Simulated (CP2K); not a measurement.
**Ta2N: 6 runs along one coordinate**

System: Ta2N (P-3m1, 3 atoms in the cell).
Method: Kohn-Sham DFT of a periodic cell, PBEsol, GTH-PBE with UZH-TZVP basis, no spin polarisation (CP2K 2026.2).

The 6 runs differ only in the geometry, by an even scaling of the cell at fixed fractional positions. The structure derives from a Materials Project entry.

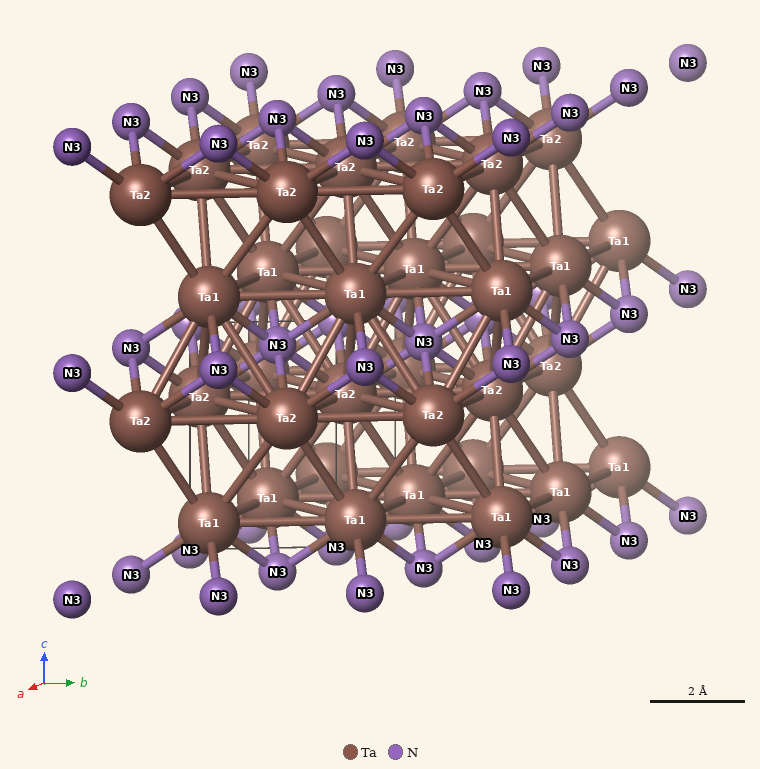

Figure 1. The structure of run 4 (ball-and-stick view of the cell of the calculation, repeated 3 × 3 × 2, seen slightly off an axis; atoms are numbered from 1 in the order of the input). An atom can appear more than once, as a periodic image.

## Input of run 4
```
&GLOBAL
  PROJECT ta2n_eos
  RUN_TYPE ENERGY_FORCE
  PRINT_LEVEL LOW
&END GLOBAL
&FORCE_EVAL
  METHOD QS
  STRESS_TENSOR ANALYTICAL
  &DFT
    BASIS_SET_FILE_NAME BASIS_MOLOPT_UZH
    POTENTIAL_FILE_NAME POTENTIAL_UZH
    WFN_RESTART_FILE_NAME previous-RESTART.kp
    &MGRID
      CUTOFF 450
      REL_CUTOFF 60
      NGRIDS 5
    &END MGRID
    &QS
      METHOD GPW
      EPS_DEFAULT 1.0E-10
    &END QS
    &KPOINTS
      SCHEME MONKHORST-PACK 10 10 6
      GAMMA_CENTERED T
      SYMMETRY T
      SYMMETRY_BACKEND SPGLIB
    &END KPOINTS
    &SCF
      SCF_GUESS RESTART
      EPS_SCF 1.0E-6
      MAX_SCF 100
      ADDED_MOS 18
      CHOLESKY OFF
      EPS_EIGVAL 1.0E-7
      &DIAGONALIZATION ON
        ALGORITHM STANDARD
      &END DIAGONALIZATION
      &MIXING ON
        METHOD BROYDEN_MIXING
        ALPHA 0.4
        BETA 1.5
        NBUFFER 8
      &END MIXING
      &SMEAR ON
        METHOD FERMI_DIRAC
        ELECTRONIC_TEMPERATURE [K] 580.226
      &END SMEAR
    &END SCF
    &XC
      &XC_FUNCTIONAL
        &GGA_X_PBE_SOL
        &END GGA_X_PBE_SOL
        &GGA_C_PBE_SOL
        &END GGA_C_PBE_SOL
      &END XC_FUNCTIONAL
    &END XC
    &PRINT
      &KPOINTS ON
      &END KPOINTS
      &MULLIKEN ON
      &END MULLIKEN
      &MO ON
        ENERGIES T
        OCCUPATION_NUMBERS T
        &EACH
          QS_SCF 0
        &END EACH
        ADD_LAST NUMERIC
      &END MO
    &END PRINT
  &END DFT
  &SUBSYS
    &CELL
      A 3.1334770837 0.0000000000 0.0000000000
      B -1.5667385418 2.7136707566 0.0000000000
      C 0.0000000000 0.0000000000 4.9020925425
      PERIODIC XYZ
    &END CELL
    &COORD
      Ta  -0.0000000001 1.8091138378 1.2486168936
      Ta  1.5667385420 0.9045569188 3.6534756489
      N   0.0000000000 0.0000000000 0.0000000000
    &END COORD
    &KIND Ta
      BASIS_SET TZVP-MOLOPT-PBE-GTH-q13
      POTENTIAL GTH-PBE-q13
    &END KIND
    &KIND N
      BASIS_SET TZVP-MOLOPT-PBE-GTH-q5
      POTENTIAL GTH-PBE-q5
    &END KIND
    &PRINT
      &ATOMIC_COORDINATES ON
      &END ATOMIC_COORDINATES
      &CELL ON
      &END CELL
      &SYMMETRY ON
      &END SYMMETRY
    &END PRINT
  &END SUBSYS
  &PRINT
    &FORCES ON
    &END FORCES
    &STRESS_TENSOR ON
    &END STRESS_TENSOR
  &END PRINT
&END FORCE_EVAL
```

Command:
```bash
OMP_NUM_THREADS=1 cp2k.psmp -i ta2n_eos.inp -o ta2n_eos.out
```

Run 2 differs from it as follows:
```diff
-      A 3.1334770837 0.0000000000 0.0000000000
-      B -1.5667385418 2.7136707566 0.0000000000
-      C 0.0000000000 0.0000000000 4.9020925425
+      A 3.0707906527 0.0000000000 0.0000000000
+      B -1.5353953264 2.6593827149 0.0000000000
+      C 0.0000000000 0.0000000000 4.8040242697
-      Ta  -0.0000000001 1.8091138378 1.2486168936
-      Ta  1.5667385420 0.9045569188 3.6534756489
+      Ta  -0.0000000002 1.7729218100 1.2236378258
+      Ta  1.5353953265 0.8864609049 3.5803864439
```

## Results, with one run withheld

| run | volume per atom (Å³) | free energy per atom, from the lowest run given (meV) | pressure (GPa) |
| --- | --- | --- | --- |
| 1 | 12.805 | 6.60 | 8.59 |
| 2 | 13.077 | ? | ? |
| 3 | 13.350 | 0.00 | −4.25 |
| 4 | 13.895 | 32.66 | −14.58 |
| 5 | 14.167 | 61.38 | −18.97 |
| 6 | 14.439 | 97.03 | −22.89 |

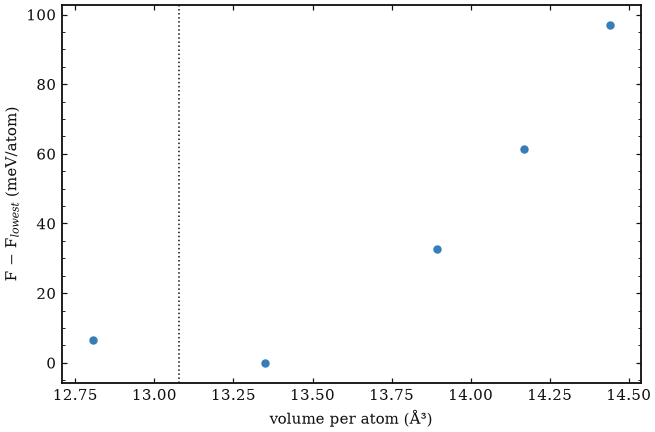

Figure 2. Free energy per atom of the runs given; the dotted line marks run 2.

Estimate the energy of run 2 from the others.

A cubic polynomial in V^(−2/3) (the Birch–Murnaghan form), fitted to the 5 runs given, misses them by at most 0.05 meV per atom. With x = V^(−2/3) − 0.17457 Å⁻², it reads F = 17.711 − 8344.8 x + 8.5448e+05 x² + 4.3974e+05 x³ (meV per atom). At run 2 it gives −2.16 meV per atom, and the run itself gives −2.15. The slope of the fit gives a pressure −dF/dV of 1.84 GPa there, and the run prints 1.82 GPa. The fit has its minimum at 13.156 Å³ per atom, where V d²F/dV² gives 300 GPa. Cell shape and fractional positions are held, so this is the stiffness under even scaling; the relaxed bulk modulus wasn't computed.

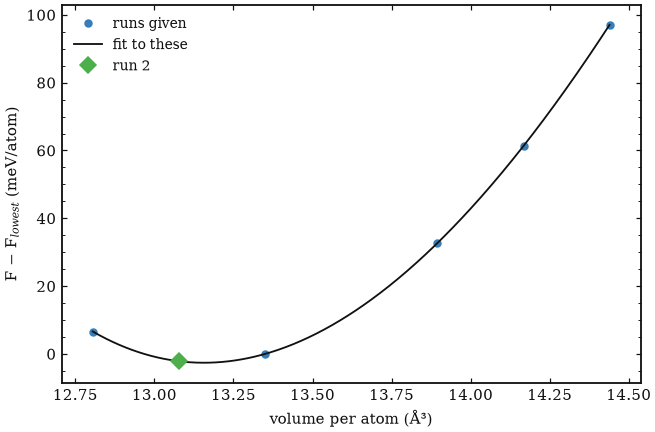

Figure 3. The fit and the withheld run.

## Some lines of the output (run 2)
```
[...]
 CELL| Volume [angstrom^3]:                                            39.231620
 CELL_REF| Volume [angstrom^3]:                                        39.231620
                        Smear method:                                FERMI_DIRAC
  Step     Update method      Time    Convergence         Total energy    Change
  Fermi energy:                                                 0.54996064741096
  Total energy:                                              -126.23703507568729
  Total energy (extrapolated to T->0):                       -126.23680036148465
 MO| E(Fermi):            0.549961 a.u.         14.965190 eV
```

Notes: Spin–orbit coupling is left out, which matters for Ta. The cell holds an odd number of electrons but the run has no spin polarisation.

Cost: 6 timed runs behind this (PBEsol single point; inputs of 3 atoms) took 1.8 to 2.5 min of wall time each (median 2.1 min), on one thread of Arm Neoverse V2. The hosts were shared with other jobs.
